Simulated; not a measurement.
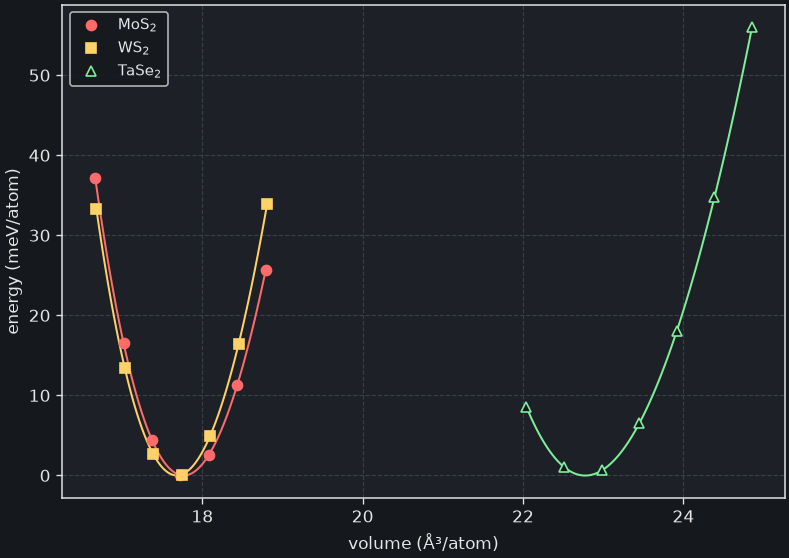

Calculation: all-electron LAPW DFT, no spin polarisation; energies at scaled volumes of the given cell, shape and fractions fixed, counted from the fit's minimum, third-order Birch-Murnaghan fit. Level: PBEsol.

- occupations: Fermi–Dirac
- smearing width: 0.05 eV
- potentials: all electron LAPW, scalar relativistic

Figure. Energy against volume, with one curve for each compound, for MoS₂, TaSe₂ and WS₂ (all in space group R3m (No. 160)).

Settings that differ: MoS2: k mesh 10×10×10; WS2: k mesh 10×10×10; TaSe2: k mesh 9×9×9.

The fitted equilibrium volumes, smallest first, are WS₂ 17.682, MoS₂ 17.769, TaSe₂ 22.775 Å³/atom. The fitted bulk moduli, smallest first, are TaSe₂ 110.0, MoS₂ 154.7, WS₂ 169.0 GPa.

Keep in mind: the atomic fractions, and in a volume scan the shape, are frozen while scaling, which makes layered, chain and framework solids too stiff.

Timing: 3 timed runs behind this (PBEsol equation of state; inputs of 3 atoms) needed 5.4 to 8.8 min of wall time each, on 2 threads of Arm Neoverse V1 or Arm Neoverse V2. The hosts were shared, and the program was a development build.
